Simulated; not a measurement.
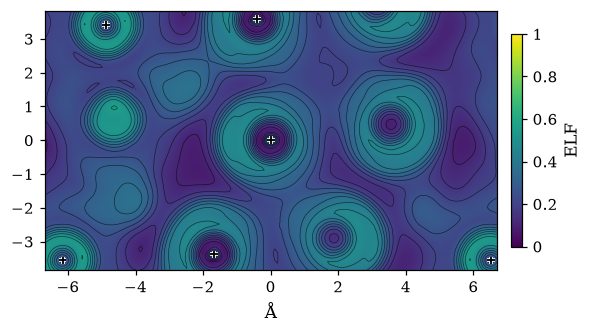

The ELF on a plane through atoms (crosses mark nuclei in the plane).

Level of theory: DFT PBEsol, scalar-relativistic, plane waves, PAW.

Candidates:
A. Bi2Pd, a = 12.68 Å, b = 4.25 Å, c = 5.67 Å, α = 90.00°, β = 103.05°, γ = 90.00°. Space group C2/m.
B. Bi2Se2S, a = 11.43 Å, b = 4.07 Å, c = 11.24 Å, α = 90.00°, β = 90.00°, γ = 90.00°. Space group Pnma; a cell that goes back to a database of computed crystals (as listed there, or changed since), not necessarily the ambient phase.

### Which candidate gave the map?

Candidate A: Bi2Pd on the (011) plane of the conventional cell, which holds Bi and Pd.

Cost: of two timed runs behind this (PBEsol cell relaxation), the shorter took 41 s of wall time and the longer 95 s, on 4 to 8 threads of AMD EPYC 9R14 (Zen 4) or Intel Xeon 6975P-C (Granite Rapids). Shared hosts; development build.
